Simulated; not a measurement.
# TiCo3 (Pm-3m): a series of runs

The runs below take TiCo3 through projected density of states, with LDA, PBEsol, r2SCAN, HSE06.

Program: an electronic-structure code. These are calculated values, not measurements. Logs are shortened: lines on timing, memory, paths and dates and some standing lists are left out, and cuts for length are marked.

## Step 1: Starting point

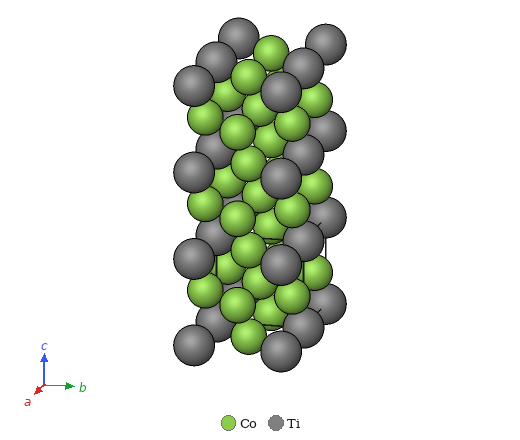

The structure, seen slightly off an axis (cobalt green, titanium grey).

## Step 2: Projected density of states, LDA, collinear spin, ferromagnetic start

Contents of input.yaml:

```yaml
crystal:
  lattice:
    - [3.571, 0.0, 0.0]
    - [0.0, 3.571, 0.0]
    - [0.0, 0.0, 3.571]
  atoms:
    - { symbol: Co, position: [0.5, 0.5, 0.0], spin: 2.0 }
    - { symbol: Co, position: [0.5, 0.0, 0.5], spin: 2.0 }
    - { symbol: Co, position: [0.0, 0.5, 0.5], spin: 2.0 }
    - { symbol: Ti, position: [0.0, 0.0, 0.0], spin: 1.0 }
hamiltonian:
  xc: lda
  pseudopotentials: { kind: paw }
magnetization:
  spin_polarized: true
kpoints:
  mp_grid: { grid: [4, 4, 4] }
scf:
  occupations: { method: fermi_dirac, width: 0.05 }
  n_extra_bands: 10
output:
  forces: true
  stress: true
  eigenvalues: true
  dos: { projected: true, de: 0.05, nscf_kmesh: { grid: [6, 6, 6] } }
  write_density: true
  write_potential: true
  elf: true
  volumetric_format: npy
```

Potentials or basis: built-in PAW.

Run with:

```console
dft run input.yaml --threads 2 --pin off --max-ram 5632MiB --backend cpu --events-out ev --progress --plain --runs-dir out
```

Standard output:

```text
Warning: RAYON_NUM_THREADS=2 ignored (pool sized by the plan → 2); use --threads N
scf.n_extra_bands = 10 over 32 filled bands (N_el = 63.0): the run solves 42 bands
Engine: dft, x86_64-unknown-linux-gnu
Pseudopotentials: kind: paw
Pseudopotential: Co, paw, valence charge 17, recommended cutoff 420 eV (normal), Co.paw
Pseudopotential: Ti, paw, valence charge 12, recommended cutoff 420 eV (normal), Ti.paw
Functional definition: SPW92
  exchange = slater_x
  correlation = pw_c
Crystal: 4 atoms, lattice volume = 45.538 Å³
Basis set: ecut = 420 eV, 895 PW (Γ)
Bands: 42, of which v1, the nominal top of the filled ones, is band 32 counted from 1 (31 counted from 0)
Symmetry: 48 space group operations
Space group: Pm-3m (ITA 221), of the structure as read, at distance tolerance 3.6e-5 Å
Magnetic group: BNS 221.92 (UNI 1594), of the structure as read, at distance tolerance 3.6e-5 Å
k-points: 10 of 64
Non-local potential: Co, projectors of the file, l = 0: 3, l = 1: 2, l = 2: 3, l = 3: 1
Non-local potential: Ti, projectors of the file, l = 0: 3, l = 1: 2, l = 2: 3, l = 3: 1
PAW form: soft (Blöchl's): semilocal exchange-correlation on the pseudo side does not see the compensation charge
PAW frozen core: Co, regenerated for the run's functional, and the local potential with it (the file was generated under x = pbe(κ = 0.804, μ = 0.2195149727645171), c = pbe(β = 0.06672455060314922))
PAW frozen core: Ti, regenerated for the run's functional, and the local potential with it (the file was generated under x = pbe(κ = 0.804, μ = 0.2195149727645171), c = pbe(β = 0.06672455060314922))
PAW one-centre angular grid: Co, 590 points (default); XC on 64 Gauss nodes
PAW one-centre angular grid: Ti, 590 points (default); XC on 64 Gauss nodes
Initial density: superposition of atomic densities (chi_scale 0.1, normalization cell)
Starting moments: Σ|m| = 7 μB on 4 of 4 sites
Initial wavefunctions: pseudopotential atomic-orbital guess
Functional: x = slater, c = lda
SCF iter   1: F=—  HF=-17640.569009 eV  |F-HF|=—  |Δ(HF+E_count)|=         —  Δρ=2.23e-1 (↑2.23e-1 ↓9.17e-2)  dr2=5.98e0  dr2_m=9.74e0  M=1.739 μB ∫|m|=2.190 μB  β_m=0.30  ethr=3.10e-3  ⟨swp⟩=5.2  Hψ=2664  notcnv=0  defer=2
Mixer restart at iter 1: flushing history
preconditioner: auto → Kerker (q_TF=auto, 2.880 Å⁻¹)  [metal: Δε(μ)=0.010 eV  Ē_g=11.346 eV  σ=0.050 eV  W_gap=0.05  n_scr=18 (ndim 8)  ℏωp=33.5 eV  f_vac=0.000  D(μ)=7.21/eV (n_scr^D=122)]
spin=Collinear: Kerker preconditioning applied to the charge; magnetization (m = ρ↑ − ρ↓) channel mixes plain (no charge-response kernel on spin).
SCF iter   2: F=—  HF=-17637.532694 eV  |F-HF|=—  |Δ(HF+E_count)|=    3.04e0  Δρ=8.67e-2 (↑8.67e-2 ↓6.49e-2)  dr2=8.58e-1  dr2_m=2.24e0  M=2.494 μB ∫|m|=3.093 μB  β_m=0.40  ethr=3.10e-3  ⟨swp⟩=2.0  Hψ=1440  notcnv=0  defer=42
SCF iter   3: F=—  HF=-17638.763167 eV  |F-HF|=—  |Δ(HF+E_count)|=    1.23e0  Δρ=4.50e-2 (↑4.04e-2 ↓4.50e-2)  dr2=2.73e-1  dr2_m=7.16e-1  M=2.369 μB ∫|m|=2.981 μB  β_m=0.63  ethr=1.36e-3  ⟨swp⟩=3.0  Hψ=1499  notcnv=0  defer=44
SCF iter   4: F=—  HF=-17639.999013 eV  |F-HF|=—  |Δ(HF+E_count)|=         —  Δρ=6.09e-2 (↑4.92e-2 ↓6.09e-2)  dr2=1.19e-1  dr2_m=1.25e0  M=1.048 μB ∫|m|=1.616 μB  β_m=0.63  ethr=4.33e-4  ⟨swp⟩=3.0  Hψ=1488  notcnv=0  defer=44
Mixer restart at iter 4: flushing history
SCF iter   5: F=—  HF=-17639.929740 eV  |F-HF|=—  |Δ(HF+E_count)|=   6.93e-2  Δρ=3.56e-2 (↑3.56e-2 ↓3.41e-2)  dr2=1.47e-2  dr2_m=4.98e-1  M=0.805 μB ∫|m|=1.266 μB  β_m=0.82  ethr=1.88e-4  ⟨swp⟩=2.1  Hψ=1204  notcnv=0  defer=42
SCF iter   6: F=—  HF=-17639.926057 eV  |F-HF|=—  |Δ(HF+E_count)|=   3.68e-3  Δρ=9.96e-3 (↑3.31e-3 ↓9.96e-3)  dr2=1.33e-2  dr2_m=1.37e-2  M=0.393 μB ∫|m|=0.619 μB  β_m=0.80  ethr=2.34e-5  ⟨swp⟩=2.4  Hψ=1699  notcnv=0  defer=42
SCF iter   7: F=—  HF=-17639.917981 eV  |F-HF|=—  |Δ(HF+E_count)|=   8.08e-3  Δρ=1.37e-2 (↑1.37e-2 ↓2.29e-3)  dr2=5.67e-2  dr2_m=2.14e-2  M=0.243 μB ∫|m|=0.393 μB  β_m=0.80  ethr=2.12e-5  ⟨swp⟩=2.0  Hψ=1710  notcnv=0  defer=42
SCF iter   8: F=—  HF=-17639.905236 eV  |F-HF|=—  |Δ(HF+E_count)|=   1.27e-2  Δρ=5.28e-3 (↑1.46e-3 ↓5.28e-3)  dr2=5.40e-3  dr2_m=3.94e-3  M=0.111 μB ∫|m|=0.177 μB  β_m=0.90  ethr=2.12e-5  ⟨swp⟩=2.1  Hψ=1721  notcnv=0  defer=42
SCF iter   9: F=—  HF=-17639.908182 eV  |F-HF|=—  |Δ(HF+E_count)|=   2.95e-3  Δρ=3.62e-3 (↑1.15e-3 ↓3.62e-3)  dr2=2.09e-3  dr2_m=2.28e-3  M=0.080 μB ∫|m|=0.127 μB  β_m=0.95  ethr=8.57e-6  ⟨swp⟩=2.0  Hψ=1422  notcnv=0  defer=42
SCF iter  10: F=—  HF=-17639.908243 eV  |F-HF|=—  |Δ(HF+E_count)|=   6.07e-5  Δρ=1.23e-3 (↑7.57e-4 ↓1.23e-3)  dr2=1.59e-4  dr2_m=3.95e-4  M=0.035 μB ∫|m|=0.055 μB  β_m=0.97  ethr=3.32e-6  ⟨swp⟩=1.5  Hψ=1006  notcnv=0  defer=42
SCF iter  11: F=—  HF=-17639.908188 eV  |F-HF|=—  |Δ(HF+E_count)|=   5.48e-5  Δρ=2.59e-4 (↑2.53e-4 ↓2.59e-4)  dr2=1.05e-4  dr2_m=7.14e-7  M=-0.000 μB ∫|m|=0.001 μB  β_m=0.84  ethr=2.52e-7  ⟨swp⟩=2.0  Hψ=1288  notcnv=0  defer=42
SCF iter  12: F=—  HF=-17639.908202 eV  |F-HF|=—  |Δ(HF+E_count)|=   1.43e-5  Δρ=8.56e-5 (↑8.56e-5 ↓6.12e-5)  dr2=8.52e-6  dr2_m=3.35e-7  M=0.002 μB ∫|m|=0.003 μB  β_m=0.92  ethr=1.67e-7  ⟨swp⟩=2.0  Hψ=1119  notcnv=0  defer=42
SCF iter  13: F=—  HF=-17639.908203 eV  |F-HF|=—  |Δ(HF+E_count)|=   1.26e-6  Δρ=2.61e-5 (↑2.61e-5 ↓1.06e-5)  dr2=2.02e-7  dr2_m=1.23e-7  M=0.001 μB ∫|m|=0.002 μB  β_m=0.92  ethr=1.35e-8  ⟨swp⟩=2.0  Hψ=1168  notcnv=0  defer=42
SCF iter  14: F=—  HF=-17639.908203 eV  |F-HF|=—  |Δ(HF+E_count)|=   2.80e-9  Δρ=9.42e-6 (↑9.42e-6 ↓3.98e-6)  dr2=1.01e-8  dr2_m=1.68e-8  M=0.000 μB ∫|m|=0.000 μB  β_m=0.96  ethr=3.21e-10  ⟨swp⟩=2.0  Hψ=1111  notcnv=0  defer=42
SCF iter  15: F=—  HF=-17639.908203 eV  |F-HF|=—  |Δ(HF+E_count)|=  3.78e-10  Δρ=1.21e-6 (↑1.17e-6 ↓1.21e-6)  dr2=3.50e-9  dr2_m=4.54e-11  M=-0.000 μB ∫|m|=0.000 μB  β_m=0.98  ethr=1.61e-11  ⟨swp⟩=2.1  Hψ=1271  notcnv=0  defer=42
SCF iter  16: F=-17639.908203 eV  HF=-17639.908203 eV  |F-HF|=6.91e-9  |Δ(HF+E_count)|=  6.15e-10  Δρ=2.12e-6 (↑1.81e-6 ↓2.12e-6)  dr2=7.47e-9  dr2_m=1.22e-11  M=0.000 μB ∫|m|=0.000 μB  ethr=5.56e-12  ⟨swp⟩=10.4  Hψ=4514  notcnv=0
SCF 1 converged in 16 iterations: F = -17639.908203 eV  dr2 = 7.47e-9
WARN: the starting moments were not kept: the SCF closed with an absolute magnetisation of 5.4e-5 μB, where they sum to 7 μB in size (4 sites). That is at most 0.1 of that sum. Measured as dr2_m measures the in/out step, that magnetisation stands 1.8e-9 eV from none, at or under the dr2_threshold of 1.0e-7 eV: it is no larger than a step whose dr2_m would equal this threshold. The system may hold no moment; this SCF shows only that its start led to no more than that. To try another start: raise the starting moments (crystal.atoms[].spin, magnetization.per_species, magnetization.initial_magnetization, or on a non-collinear deck that types none of these the spinor_matrix: blocks that start its atoms; where the total moment is fixed, keep their sum and leave initial_magnetization as it is; typed ones take the place of any that the run laid by itself, positive ones on a crystal's lanthanoids without a Hubbard term where scf.initial_density.shell_occupations: [] is typed) or, if the notice of its spin-set hold's release reads "site moments contracting" or "site moments show no strong build", lengthen the hold (scf.mixing.spin_hold: { on: { confirm: 4 } }). Each may lead to a state that holds a moment. A second SCF, from the converged charge density, with the starting moments and any scf.initial_density.shell_occupations laid on it anew, would have followed, and was not run: the deck does not ask for one (magnetization.retry_lost_moments is false, the default). To let it run, set magnetization.retry_lost_moments: true and run the deck again, where that key's refused combinations let it; where memory then withholds it, that run's warning says so.
NSCF: frozen V_eff on 20 k-points
SCF converged after 16 iterations
Magnetization: 0.0000 μB (31.5000 up, 31.5000 down)
Absolute magnetization: 0.0001 μB (∫|ρ↑−ρ↓|, with the PAW one-centre terms)
Spin contamination: 0.0000 ħ² per cell (⟨S²⟩ above its minimum at these occupations)
Per-site moments (μB) at R_I (Å): [(1.4905499895068855e-5, 1.0415948051920791), (1.4905499895080426e-5, 1.0415948051920791), (1.4905499895087102e-5, 1.0415948051920791), (-5.614913941233357e-6, 1.0415948051920791)]
Free energy (F): -17639.908203 eV
Harris-Foulkes:  -17639.908203 eV  (|F-HF|=6.91e-9)
Internal energy: -17639.870328 eV  (E = F + TS)
E sigma→0 (E₀):  -17639.889265 eV
Entropy (-TS):   -0.037876 eV (-9.469 meV/atom)
Fermi energy:    17.883036 eV
--- Per-component energies (eV) ---
  E_band       = -841.941963
  E_kinetic    = 1645.294763
  E_local      = -9478.150610  (includes V_loc(G=0)·N_el)
  E_nonlocal   = 1384.588916
  E_hartree    = 3992.784520
  E_xc         = -573.085166
  E_vxc        = -740.169144  (∫ρ·V_xc dr)
  E_paw        = -5355.322042  (= ΣΔE_a)
  E_vpaw       = -1639.068621  (= ΣTr[D̂ρ^β])
  E_aug_tail   = 0.000189  (compensation charges beyond the density's cutoff)
  E_ewald      = -9257.561599
  E_core_change = 1.580702  (= ΣΔE_core)
  E_smearing   = -0.037876  (= −TS)
  E_closure    = 0.000000  (closes the sum)
  Σ components = -17639.908203   (vs F -17639.908203, Δ=0.00e0)
--- Forces (eV/Å), atoms counted from 1 ---
  atom   1  Co     0.00000000     0.00000000    -0.00000000
  atom   2  Co     0.00000000    -0.00000000    -0.00000000
  atom   3  Co     0.00000000    -0.00000000     0.00000000
  atom   4  Ti    -0.00000000     0.00000000     0.00000000
  max |Σ_I F_I| component: 4.09e-28 eV/Å
--- Stress (GPa, compression-positive) ---
      -15.899091       0.000000       0.000000
        0.000000     -15.899091       0.000000
        0.000000       0.000000     -15.899091
  P = ⅓ Tr σ = -15.8991 GPa (-158.991 kbar)
--- Band table (eV; the first three rows and the last of 20) ---
  k-point 0 ↑: bands = ["-76.0007", "-75.9530", "-75.9530", "-39.7786", "-39.7786", "-39.7786", "-39.6306", "-39.6306", "-39.6306", "-39.5795", "-39.5795", "-39.5795", "-37.8823", "-14.4623", "-14.4623", "-14.4623", "9.8630", "13.5766", "13.5766", "14.0153", "14.4130", "14.4130", "14.4130", "16.6483", "16.6483", "16.6483", "17.8191", "17.8191", "18.3412", "18.5573", "18.5573", "18.5573", "20.4527", "20.4527", "21.2015", "21.2015", "21.2015", "21.4279", "21.4279", "21.4279", "29.4786", "29.4786"]
  k-point 1 ↑: bands = ["-75.9945", "-75.9591", "-75.9530", "-39.7636", "-39.7636", "-39.7546", "-39.6360", "-39.6360", "-39.6318", "-39.6138", "-39.5890", "-39.5890", "-37.8716", "-14.4976", "-14.4641", "-14.4641", "10.6853", "13.7732", "14.0678", "14.3445", "14.6981", "14.7654", "14.7654", "16.3148", "16.8467", "16.8467", "17.4705", "17.4705", "17.4912", "17.8467", "18.0288", "18.4607", "18.5580", "19.8469", "19.8469", "20.1400", "20.7681", "21.3811", "23.9274", "23.9274", "29.1394", "29.2443"]
  k-point 2 ↑: bands = ["-75.9846", "-75.9688", "-75.9530", "-39.7446", "-39.7446", "-39.6986", "-39.6798", "-39.6465", "-39.6465", "-39.6330", "-39.5973", "-39.5973", "-37.8609", "-14.5327", "-14.4659", "-14.4659", "12.5388", "12.8917", "14.7544", "14.8312", "15.2437", "15.7195", "15.7490", "15.7490", "15.8425", "15.8425", "16.8364", "17.1504", "17.3134", "17.3134", "17.3849", "17.9783", "18.5587", "19.0976", "19.0976", "19.8393", "20.3610", "21.3375", "27.1415", "27.1415", "27.3933", "27.3933"]
  k-point 9 ↓: bands = ["-75.9686", "-75.9686", "-75.9686", "-39.8641", "-39.7345", "-39.7345", "-39.7345", "-39.6145", "-39.6145", "-39.5629", "-39.5629", "-39.5629", "-37.8722", "-14.5041", "-14.5041", "-14.5041", "13.5209", "13.5209", "13.5209", "14.3469", "16.2348", "16.2348", "16.2348", "16.6335", "16.6335", "16.6335", "16.9541", "16.9541", "17.8348", "18.3538", "18.3538", "18.3538", "18.7415", "18.7415", "18.7415", "20.0758", "20.0758", "20.0758", "21.0576", "21.0576", "26.2424", "26.2424"]
```

Run time: 4.3 s. Hardware: 2 threads of Intel Xeon Platinum 8375C at 2.90GHz (Ice Lake), shared host; peak memory 0.45 GiB.

What came out:

```
Free energy                          : -17639.9082 eV
Pressure                             : -15.9 GPa
Band gap on the k mesh               : none (metal or under the smearing width)
Net moment                           : 0.00 μB per cell
Absolute moment                      : 0.00 μB per cell
Density of states at the Fermi level : 5.75 states/eV per cell
```

Levels at points of the mesh, in eV from the Fermi level:
Spin up:
```
              k point  band 29  band 30  band 31  band 32  band 33  band 34
   (0.00, 0.00, 0.00)     0.46     0.67     0.67     0.67     2.57     2.57
  (0.00, 0.00, -0.50)    -0.57    -0.57    -0.50     0.10     0.68     1.21
 (0.00, -0.50, -0.50)    -0.89    -0.80    -0.80    -0.38    -0.35     1.73
(-0.50, -0.50, -0.50)    -0.05     0.47     0.47     0.47     0.86     0.86
```
Spin down:
| k point | band 29 | band 30 | band 31 | band 32 | band 33 | band 34 |
| --- | --- | --- | --- | --- | --- | --- |
| (0.00, 0.00, 0.00) | 0.46 | 0.67 | 0.67 | 0.67 | 2.57 | 2.57 |
| (0.00, 0.00, -0.50) | -0.57 | -0.57 | -0.50 | 0.10 | 0.68 | 1.21 |
| (0.00, -0.50, -0.50) | -0.89 | -0.80 | -0.80 | -0.38 | -0.35 | 1.73 |
| (-0.50, -0.50, -0.50) | -0.05 | 0.47 | 0.47 | 0.47 | 0.86 | 0.86 |

States per cell in windows of 0.5 eV (zero at the Fermi level; states under -8 eV left out):
| from (eV) | up | down | Co 3d up | Co 3d down | Ti 3d up | Ti 3d down | Co 4s up | Co 4s down |
| --- | --- | --- | --- | --- | --- | --- | --- | --- |
| -8.0 | 0.02 | 0.02 | 0.00 | 0.00 | 0.00 | 0.00 | 0.01 | 0.01 |
| -7.5 | 0.06 | 0.06 | 0.00 | 0.00 | 0.00 | 0.00 | 0.03 | 0.03 |
| -7.0 | 0.08 | 0.08 | 0.00 | 0.00 | 0.00 | 0.00 | 0.05 | 0.05 |
| -6.5 | 0.11 | 0.11 | 0.00 | 0.00 | 0.00 | 0.00 | 0.07 | 0.07 |
| -6.0 | 0.15 | 0.15 | 0.01 | 0.01 | 0.01 | 0.01 | 0.10 | 0.10 |
| -5.5 | 0.20 | 0.20 | 0.03 | 0.03 | 0.01 | 0.01 | 0.13 | 0.13 |
| -5.0 | 0.26 | 0.26 | 0.05 | 0.05 | 0.03 | 0.03 | 0.14 | 0.14 |
| -4.5 | 0.58 | 0.58 | 0.24 | 0.24 | 0.10 | 0.10 | 0.17 | 0.17 |
| -4.0 | 0.95 | 0.95 | 0.52 | 0.52 | 0.16 | 0.16 | 0.19 | 0.19 |
| -3.5 | 1.54 | 1.54 | 1.18 | 1.18 | 0.19 | 0.19 | 0.08 | 0.08 |
| -3.0 | 1.68 | 1.68 | 1.42 | 1.42 | 0.16 | 0.16 | 0.02 | 0.02 |
| -2.5 | 1.31 | 1.31 | 1.12 | 1.12 | 0.11 | 0.11 | 0.03 | 0.03 |
| -2.0 | 2.21 | 2.21 | 1.90 | 1.90 | 0.15 | 0.15 | 0.07 | 0.07 |
| -1.5 | 2.21 | 2.21 | 1.88 | 1.88 | 0.21 | 0.21 | 0.05 | 0.05 |
| -1.0 | 2.47 | 2.47 | 2.15 | 2.15 | 0.19 | 0.19 | 0.04 | 0.04 |
| -0.5 | 1.89 | 1.89 | 1.57 | 1.57 | 0.16 | 0.16 | 0.04 | 0.04 |
| 0.0 | 1.05 | 1.05 | 0.98 | 0.98 | 0.04 | 0.04 | 0.01 | 0.01 |
| 0.5 | 0.18 | 0.18 | 0.12 | 0.12 | 0.02 | 0.02 | 0.01 | 0.01 |
| 1.0 | 0.19 | 0.19 | 0.06 | 0.06 | 0.09 | 0.09 | 0.01 | 0.01 |
| 1.5 | 2.41 | 2.41 | 0.86 | 0.86 | 1.27 | 1.27 | 0.16 | 0.16 |
| 2.0 | 1.11 | 1.11 | 0.37 | 0.37 | 0.63 | 0.63 | 0.08 | 0.08 |
| 2.5 | 0.61 | 0.61 | 0.10 | 0.10 | 0.43 | 0.43 | 0.04 | 0.04 |
| 3.0 | 0.56 | 0.56 | 0.09 | 0.09 | 0.35 | 0.35 | 0.07 | 0.07 |
| 3.5 | 0.22 | 0.22 | 0.03 | 0.03 | 0.10 | 0.10 | 0.03 | 0.03 |
| 4.0 | 0.16 | 0.16 | 0.02 | 0.02 | 0.06 | 0.06 | 0.02 | 0.02 |
| 4.5 | 0.35 | 0.35 | 0.04 | 0.04 | 0.11 | 0.11 | 0.05 | 0.05 |
| 5.0 | 0.38 | 0.38 | 0.04 | 0.04 | 0.10 | 0.10 | 0.06 | 0.06 |
| 5.5 | 0.35 | 0.35 | 0.03 | 0.03 | 0.07 | 0.07 | 0.05 | 0.05 |
| 6.0 | 0.28 | 0.28 | 0.02 | 0.02 | 0.04 | 0.04 | 0.04 | 0.04 |
| 6.5 | 0.20 | 0.20 | 0.01 | 0.01 | 0.02 | 0.02 | 0.03 | 0.03 |
| 7.0 | 0.15 | 0.15 | 0.01 | 0.01 | 0.01 | 0.01 | 0.02 | 0.02 |
| 7.5 | 0.05 | 0.05 | 0.00 | 0.00 | 0.00 | 0.00 | 0.00 | 0.00 |

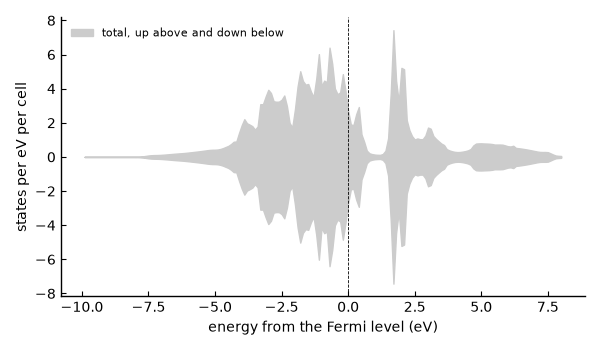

Density of states, up to where the computed bands end.

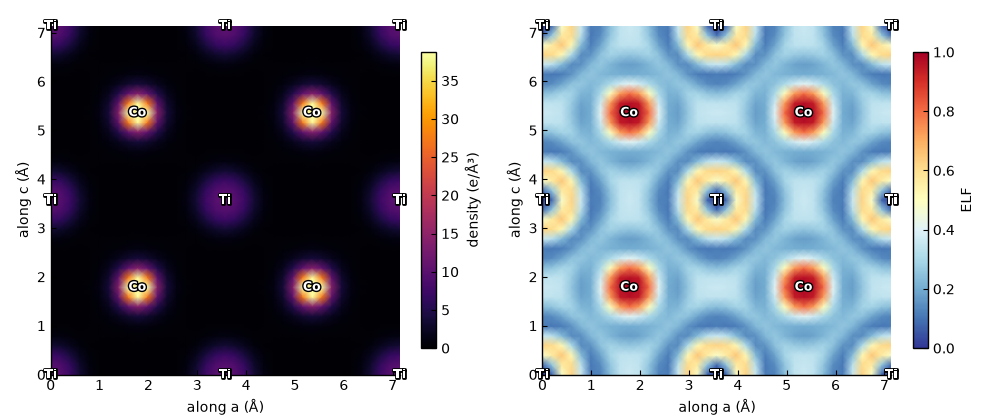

Density (left) and ELF (right) in the ac plane at y = 0.000 (fractional), which holds Co and Ti. Only atoms in the plane are labelled; the density scale stops at 38.75 e/Å³. Both are smooth PAW fields of the valence electrons: close to the nuclei they are not physical.

Caveat: the k mesh is coarse (spacing up to 0.44 Å⁻¹), so the values aren't converged; the starting moments collapsed, and a magnetic state may lie lower; the starting moments weren't kept.

(Continued in part 2 of 2.)
